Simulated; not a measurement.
## Energy of ZnS along a shift of atoms along one path

System: ZnS (8 atoms in the cell).
Method: DFT r2SCAN, scalar-relativistic, plane waves, PAW, no spin polarisation.

The 8 runs differ only in the geometry, by a shift of atoms along one path in a fixed cell. The shift s is measured from run 5: Zn4 moves along the Cartesian direction (0.00, 1.00, 0.00), and Zn1, Zn2, Zn3, S5, S6, S7 and S8 with it in fixed proportion. The structure derives from an entry of the Crystallography Open Database.

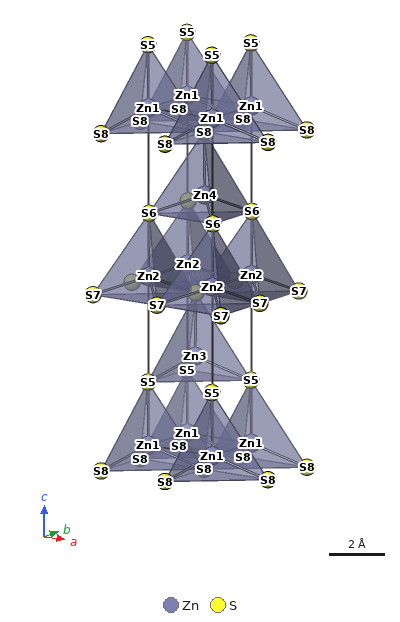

Figure 1. The structure of run 5 (polyhedral view of the cell of the calculation, seen slightly off an axis; polyhedra are completed across the faces of the cell; atoms are numbered from 1 in the order of the input). An atom can appear more than once, as a periodic image.

## Input of run 5
```yaml
crystal:
  lattice:
    - [3.8087369172, 0.0, 0.0]
    - [-1.9043684586, 3.2984629266, 0.0]
    - [0.0, 0.0, 12.4664651906]
  atoms:
    - { symbol: Zn, position: [-0.0010850976, -0.0021701953, 0.0001143945] }
    - { symbol: Zn, position: [0.0010850976, 0.0021701953, 0.5001143945] }
    - { symbol: Zn, position: [0.3287857606, 0.6575715212, 0.2500706171] }
    - { symbol: Zn, position: [0.6712142394, 0.3424284788, 0.7500706171] }
    - { symbol: S, position: [-0.0040853683, -0.0081707367, 0.1872361431] }
    - { symbol: S, position: [0.0040853683, 0.0081707367, 0.6872361431] }
    - { symbol: S, position: [0.3341181514, 0.6682363027, 0.4375788453] }
    - { symbol: S, position: [0.6658818486, 0.3317636973, 0.9375788453] }
basis:
  ecutwfc: 500
kpoints:
  mp_grid: { grid: [6, 6, 2] }
hamiltonian:
  xc: r2scan
scf:
  occupations: { method: gaussian, width: 0.05 }
output:
  forces: true
  stress: true
  eigenvalues: true
```

Command:
```bash
dft run input.yaml --threads 2 --pin off --max-ram 5120MiB --backend cpu --events-out ev --progress --plain --runs-dir out
```

Run 7 differs from it as follows:
```diff
-    - { symbol: Zn, position: [-0.0010850976, -0.0021701953, 0.0001143945] }
-    - { symbol: Zn, position: [0.0010850976, 0.0021701953, 0.5001143945] }
-    - { symbol: Zn, position: [0.3287857606, 0.6575715212, 0.2500706171] }
-    - { symbol: Zn, position: [0.6712142394, 0.3424284788, 0.7500706171] }
-    - { symbol: S, position: [-0.0040853683, -0.0081707367, 0.1872361431] }
-    - { symbol: S, position: [0.0040853683, 0.0081707367, 0.6872361431] }
-    - { symbol: S, position: [0.3341181514, 0.6682363027, 0.4375788453] }
-    - { symbol: S, position: [0.6658818486, 0.3317636973, 0.9375788453] }
+    - { symbol: Zn, position: [-0.0037978417, -0.0075956834, 0.0001143945] }
+    - { symbol: Zn, position: [0.0037978417, 0.0075956834, 0.5001143945] }
+    - { symbol: Zn, position: [0.3174168288, 0.6348336577, 0.2500706171] }
+    - { symbol: Zn, position: [0.6825831712, 0.3651663423, 0.7500706171] }
+    - { symbol: S, position: [-0.0142987892, -0.0285975784, 0.1872361431] }
+    - { symbol: S, position: [0.0142987892, 0.0285975784, 0.6872361431] }
+    - { symbol: S, position: [0.3360801964, 0.6721603928, 0.4375788453] }
+    - { symbol: S, position: [0.6639198036, 0.3278396072, 0.9375788453] }
```

## Results, with one run withheld

| run | shift s of Zn4 (Å) | free energy per atom, from the lowest run given (meV) | pressure (GPa) | gap on the mesh (eV) | force along the path (eV/Å) |
| --- | --- | --- | --- | --- | --- |
| 1 | −0.1500 | 1.94 | −0.04 | 2.73 | 0.276 |
| 2 | −0.1200 | 1.03 | −0.02 | 2.73 | 0.206 |
| 3 | −0.0900 | 0.39 | −0.01 | 2.74 | 0.138 |
| 4 | −0.0600 | 0.00 | 0.00 | 2.74 | 0.069 |
| 5 | 0.0000 | 0.00 | 0.00 | 2.74 | −0.069 |
| 6 | 0.0300 | 0.39 | −0.01 | 2.73 | −0.138 |
| 7 | 0.0750 | ? | ? | ? | ? |
| 8 | 0.0900 | 1.95 | −0.04 | 2.73 | −0.279 |

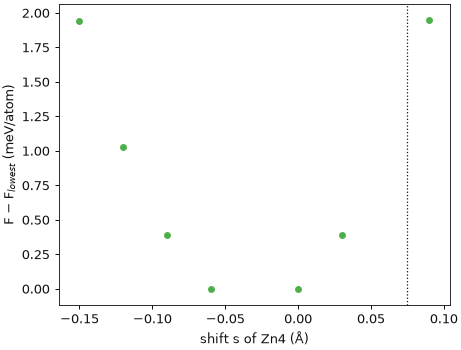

Figure 2. Free energy per atom of the runs given; the dotted line marks run 7.

Fit the runs given and predict run 7.

A cubic polynomial in the coordinate, fitted to the 7 runs given, misses them by under 0.01 meV per atom. With x = s + 0.0429, it reads F = −0.10584 − 3.6992 x + 143.93 x² + 2.2073 x³ (meV per atom). At run 7 it gives 1.46 meV per atom, and the run itself gives 1.46. The slope of the fit gives a force −dF/ds of −0.243 eV/Å along the path (summed over the atoms that move), and the printed forces give −0.244 eV/Å. The fit has its minimum at s = −0.0301 Å.

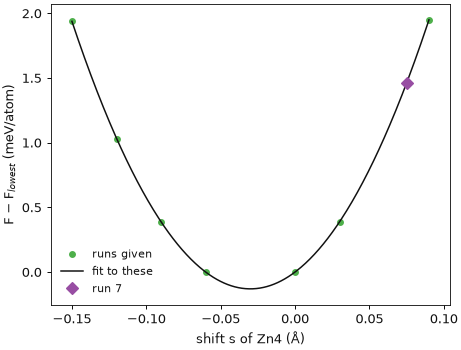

Figure 3. The fit and the withheld run.

## Output, shortened to warnings, some set-up lines, iterations and results (run 7)
```
Basis set: ecut = 500 eV, 3903 PW (Γ), exchange–correlation on 120×120×384 points (64 copies of the dense FFT grid, shifted against one another)
Symmetry: 4 space group operations
k-points: 26 of 72
Initial density: superposition of atomic densities (neutral atoms: chi_scale 0, normalization atom), corrected by the library's trained network
[...]
SCF iter   1: F=—  HF=-16933.782468 eV  |F-HF|=—  |Δ(HF+E_count)|=         —  Δρ=1.55e-2  dr2=1.87e-1  dr2_τ=2.66e-2  ethr=1.77e-3  ⟨swp⟩=9.0  Hψ=5624  notcnv=0
SCF iter   2: F=—  HF=-16933.781701 eV  |F-HF|=—  |Δ(HF+E_count)|=   7.67e-4  Δρ=2.38e-3  dr2=5.36e-3  dr2_τ=1.07e-3  ethr=2.59e-4  ⟨swp⟩=2.8  Hψ=2383  notcnv=0  defer=70
SCF iter   3: F=—  HF=-16933.775225 eV  |F-HF|=—  |Δ(HF+E_count)|=   6.48e-3  Δρ=3.27e-3  dr2=7.78e-3  dr2_τ=5.83e-5  ethr=7.44e-6  ⟨swp⟩=2.0  Hψ=2038  notcnv=0  defer=44
SCF iter   4: F=—  HF=-16933.774605 eV  |F-HF|=—  |Δ(HF+E_count)|=   6.20e-4  Δρ=6.87e-4  dr2=3.99e-4  dr2_τ=1.51e-5  ethr=7.44e-6  ⟨swp⟩=2.0  Hψ=1870  notcnv=0  defer=44
SCF iter   5: F=—  HF=-16933.774664 eV  |F-HF|=—  |Δ(HF+E_count)|=   5.90e-5  Δρ=1.59e-4  dr2=3.23e-5  dr2_τ=9.40e-7  ethr=5.54e-7  ⟨swp⟩=2.0  Hψ=2012  notcnv=0  defer=44
SCF iter   6: F=—  HF=-16933.774586 eV  |F-HF|=—  |Δ(HF+E_count)|=   7.79e-5  Δρ=4.65e-5  dr2=2.31e-6  dr2_τ=1.07e-8  ethr=4.48e-8  ⟨swp⟩=2.0  Hψ=2010  notcnv=0  defer=44
SCF iter   7: F=—  HF=-16933.774587 eV  |F-HF|=—  |Δ(HF+E_count)|=   9.98e-7  Δρ=2.52e-5  dr2=6.13e-7  dr2_τ=6.05e-9  ethr=3.20e-9  ⟨swp⟩=2.0  Hψ=1906  notcnv=0  defer=44
SCF iter   8: F=-16933.774587 eV  HF=-16933.774587 eV  |F-HF|=1.11e-8  |Δ(HF+E_count)|=   3.86e-7  Δρ=7.11e-6  dr2=6.78e-8  dr2_τ=1.26e-9  ethr=1.39e-10  ⟨swp⟩=8.4  Hψ=5619  …
SCF 1 converged in 8 iterations: F = -16933.774587 eV  dr2 = 6.78e-8
SCF converged after 8 iterations
Free energy (F): -16933.774587 eV
Harris-Foulkes:  -16933.774587 eV  (|F-HF|=1.11e-8)
Internal energy: -16933.774587 eV  (E = F + TS)
E sigma→0 (E₀):  -16933.774587 eV
Fermi energy:    6.990826 eV
--- Per-component energies (eV) ---
  E_band       = -4.772393
  E_kinetic    = 950.260241
  E_local      = -8171.565496  (includes V_loc(G=0)·N_el)
  E_nonlocal   = 2586.537011
  E_hartree    = 3428.907497
  E_xc         = -863.153808
  E_vxc        = -592.898139  (∫ρ·V_xc dr)
  E_paw        = -9839.773396  (= ΣΔE_a)
  E_vpaw       = -1664.249914  (= ΣTr[D̂ρ^β])
  E_aug_tail   = -0.000230  (compensation charges beyond the density's cutoff)
  E_vtau       = 29.325390  (kinetic-family band-sum trace: ∫τ·v_τ [+ j·A + Jᵃ·Aᵃ] dr)
  E_ewald      = -5023.816864
  E_core_change = -1.169542  (= ΣΔE_core)
  E_smearing   = -0.000000  (= −TS)
  E_closure    = -0.000000  (closes the sum)
  Σ components = -16933.774587   (vs F -16933.774587, Δ=0.00e0)
--- Forces (eV/Å), atoms counted from 1 ---
  atom   1  Zn     0.00000000     0.02150967     0.00261282
  atom   2  Zn     0.00000000    -0.02150967     0.00261282
  atom   3  Zn     0.00000000     0.08446789     0.01074740
  atom   4  Zn     0.00000000    -0.08446789     0.01074740
  atom   5  S      0.00000000     0.03534886    -0.00049400
  atom   6  S      0.00000000    -0.03534886    -0.00049400
  atom   7  S      0.00000000    -0.00282172    -0.01288606
  atom   8  S      0.00000000     0.00282172    -0.01288606
  max |Σ_I F_I| component: 3.97e-5 eV/Å
--- Stress (GPa, compression-positive) ---
       -0.063820       0.000000      -0.000000
        0.000000       0.032393      -0.000000
       -0.000000      -0.000000      -0.055641
  P = ⅓ Tr σ = -0.0290 GPa (-0.290 kbar)
```

Timing: 8 timed runs behind this (r2SCAN single point; inputs of 8 atoms) took 8.1 to 9 s of wall time each (median 8.4 s), on 2 threads of Intel Xeon 6975P-C (Granite Rapids). The hosts were shared, so the times are rough. The program was a development build.
